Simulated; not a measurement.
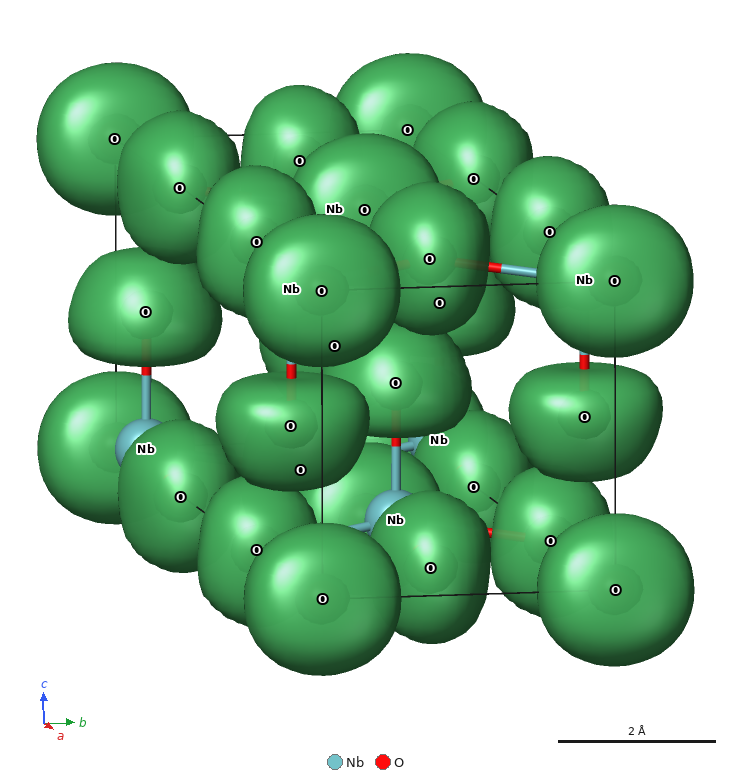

Figure. Nb2O5. Isosurface of the electron localisation function at 0.65 (green), seen slightly off an axis. Only the valence region is drawn (cores and ρ < 0.01 e/Å³ removed). Sticks mark near contacts.

Space group C2/m; a cell that goes back to a database of computed crystals (as listed there, or changed since), not necessarily the ambient phase; started from the database structure prototype, which need not be the ambient phase; not relaxed (largest force 0.6 eV/Å); computed pressure about −3 GPa in this cell.

The calculation used DFT, HSE06, plane waves, PAW.

Core electrons are frozen (PAW), and the valence fields are smoothed inside the atomic spheres.

Input

```
crystal:
  lattice:
    - [6.4472967254, -1.9119269987, 0.0076663323]
    - [6.4472967254, 1.9119269987, 0.0076663323]
    - [-0.0535720722, 0.0, 3.9822564496]
  atoms:
    - { symbol: Nb, position: [0.853649329, 0.853649329, 0.9334856658] }
    - { symbol: Nb, position: [0.146350671, 0.146350671, 0.0665143342] }
    - { symbol: O, position: [0.8512226862, 0.8512226862, 0.4879360969] }
    - { symbol: O, position: [0.1487773138, 0.1487773138, 0.5120639031] }
    - { symbol: O, position: [0.0, 0.0, 0.0] }
    - { symbol: O, position: [0.6847881259, 0.6847881259, 0.0039929754] }
    - { symbol: O, position: [0.3152118741, 0.3152118741, 0.9960070246] }
kpoints:
  mp_grid: { grid: [4, 4, 4] }
  band_path:
    path:
      - [0.0, 0.0, 0.0]
      - [-0.2719883175, 0.2719883175, 0.0]
      - [-0.7280116825, -0.2719883175, 0.0]
      - [-0.5, -0.5, 0.0]
      - [-0.5, -0.5, 0.5]
      - [-0.7288846747, -0.2711153253, 0.5]
      - [-0.2711153253, 0.2711153253, 0.5]
      - [0.0, 0.0, 0.5]
      - [-0.5, 0.0, 0.5]
      - [0.0, 0.5, 0.5]
    npoints: 1
hamiltonian:
  xc: hse06
scf:
  occupations: { method: fixed }
  n_extra_bands: 5
output:
  forces: true
  stress: true
  eigenvalues: true
  write_density: true
  write_potential: true
  elf: true
  volumetric_format: npy
```

Run with:

```sh
dft run input.yaml --threads 4 --pin off --max-ram 6451MiB --backend cpu --events-out ev --progress --plain --runs-dir out
```

Below, planes, directions and counts refer to the conventional cell (a = 12.89 Å, b = 3.82 Å, c = 3.98 Å, α = 90.00°, β = 90.70°, γ = 90.00°).

What do the ELF domains correspond to?

Answer. The surface consists of ten regions wrapped around O (the valence shell of each), counted in one cell of 14 atoms. Any copies at cell faces, edges or corners count once.

Values along some short contacts:
Nb–O (1.77 Å): the ELF peaks at about 0.80 in the valence shell of O, 0.5 Å from its nucleus, and drops to about 0.30 between the two atoms. Nb–O (1.90 Å): the ELF peaks at about 0.80 in the valence shell of O, 0.5 Å from its nucleus, and drops to about 0.25 between the two atoms; no shared electron pair shows on this line.

Metal or insulator at this level of theory?

Answer. It is gapped, with a Kohn–Sham gap of 3.7 eV at the computed k-points, an upper bound to the gap of this method.

Timing: the HSE06 single point behind this (7 atoms in its input) took 96 s (wall time) on 4 threads of Arm Neoverse V1, with a peak memory of 2.1 GiB. The host was shared, so the time is rough. The program was a development build.
